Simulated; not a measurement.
```yaml
crystal:
  lattice:
    - [3.94716, 0.00000, 0.00000]
    - [0.00000, 6.51214, 0.00000]
    - [0.00000, 0.00000, 26.39448]
  atoms:
    - { symbol: Ga, position: [0.00000, 0.99990, 0.28415] }
    - { symbol: As, position: [0.00000, 0.62610, 0.28415] }
    - { symbol: Ga, position: [0.50000, 0.49990, 0.32732] }
    - { symbol: As, position: [0.50000, 0.12610, 0.32732] }
    - { symbol: Ga, position: [0.50000, 0.99990, 0.41366] }
    - { symbol: As, position: [0.50000, 0.62610, 0.41366] }
    - { symbol: Ga, position: [0.00000, 0.49990, 0.45683] }
    - { symbol: As, position: [0.00000, 0.12610, 0.45683] }
    - { symbol: Ga, position: [0.00000, 0.99990, 0.54317] }
    - { symbol: As, position: [0.00000, 0.62610, 0.54317] }
    - { symbol: Ga, position: [0.50000, 0.49990, 0.58634] }
    - { symbol: As, position: [0.50000, 0.12610, 0.58634] }
    - { symbol: Ga, position: [0.50000, 0.99990, 0.67268] }
    - { symbol: As, position: [0.50000, 0.62610, 0.67268] }
    - { symbol: Ga, position: [0.00000, 0.49990, 0.71585] }
    - { symbol: As, position: [0.00000, 0.12610, 0.71585] }
```

Not relaxed (largest force component 1.6 eV/Å).

Level of theory: DFT LDA, scalar-relativistic, plane waves, PAW.

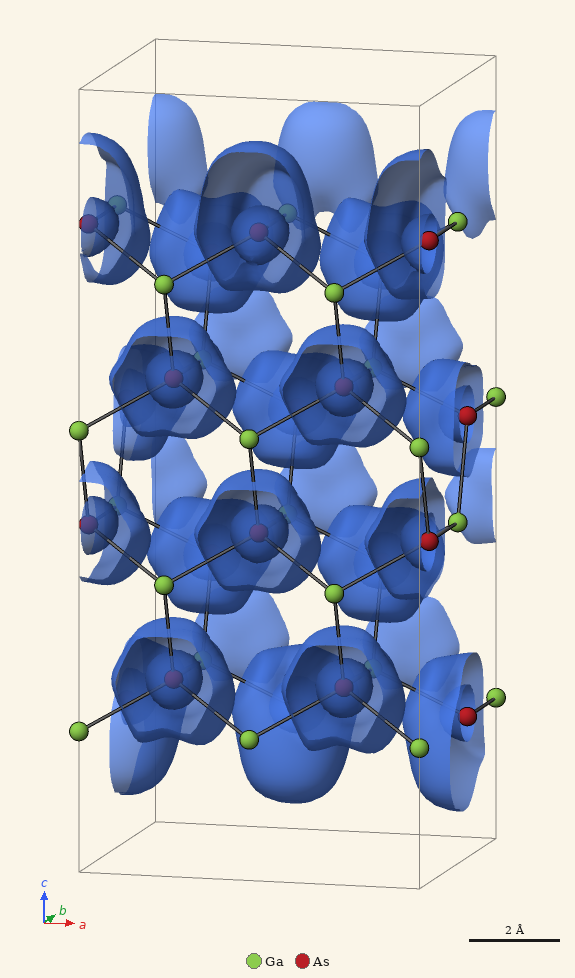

GaAs (slab). Isosurface of the ELF at 0.55 (blue), seen slightly off an axis. Core shells and regions of very low density are left out. Sticks mark near contacts.

In a PAW calculation such maps are meaningful between the atoms, not at the nuclei.

### Identify the bonds, lone pairs and shells in this picture.

The ELF exceeds this value in eight regions on As in which the atom's valence shell and bonds are merged, counted in one cell of 16 atoms. Counts are for one cell; the picture repeats the cell along the surface. Profiles from the grid: Ga–As (2.42 Å): the ELF peaks at about 0.75 between the atoms: localised, covalent bonding.

Run time: the LDA single point behind this (16 atoms in its input) took 76 s of wall time on 4 threads of Intel Xeon Platinum 8259CL (Skylake/Cascade Lake), with a peak memory of 2.6 GiB. The command was `dft run input.yaml --threads 4 --pin off --max-ram 8192MiB --backend cpu --events-out ev --progress --plain --runs-dir out`. The host was shared with other jobs. The program was a development build.
